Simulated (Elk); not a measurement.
The coordinates of a crystal:

```cif
data_structure
_symmetry_space_group_name_H-M 'F -4 3 m'
_symmetry_Int_Tables_number 216
_cell_length_a 6.5211
_cell_length_b 6.5211
_cell_length_c 6.5211
_cell_angle_alpha 90.000
_cell_angle_beta 90.000
_cell_angle_gamma 90.000
_cell_volume 277.31
loop_
_atom_site_label
_atom_site_type_symbol
_atom_site_symmetry_multiplicity
_atom_site_Wyckoff_symbol
_atom_site_fract_x
_atom_site_fract_y
_atom_site_fract_z
_atom_site_occupancy
In1 In 4 a 0.00000 0.00000 0.00000 1
Sb1 Sb 4 c 0.25000 0.75000 0.75000 1
```

Question: Summarise the structure in words.

Answer: Formula: InSb. The structure has F-43m (No. 216) symmetry and a face-centred cubic lattice. The structure is of the kind named zinc blende (sphalerite type). With Z = 4, the cell contains 4 In, 4 Sb. Each In atom has four Sb in a tetrahedral arrangement at 2.82 Å around it. Each Sb atom is coordinated by four In in a tetrahedral arrangement at 2.82 Å. The bonds build a three-dimensional framework.

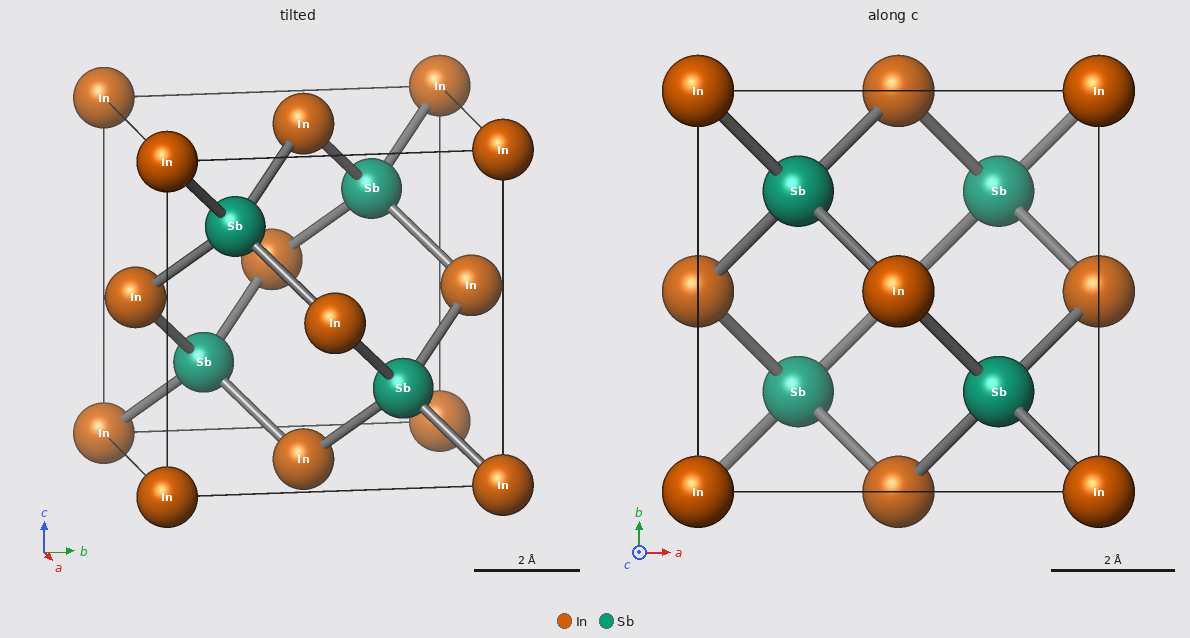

The image is a ball-and-stick drawing of a crystal, viewed slightly off an axis and along the c axis. The conventional unit cell is drawn as a box. Colours: indium orange, antimony teal.

Starting structure: a structure as deposited in the Crystallography Open Database. The cell was then strained or its atoms displaced on purpose. It was run through Elk as a DFT input.

Timing: the Elk run behind this (2 atoms in its input) took 80 s of wall time on one thread of Arm Neoverse V1. Launch command: `OMP_NUM_THREADS=1 elk`. The host was shared, so the time is rough.
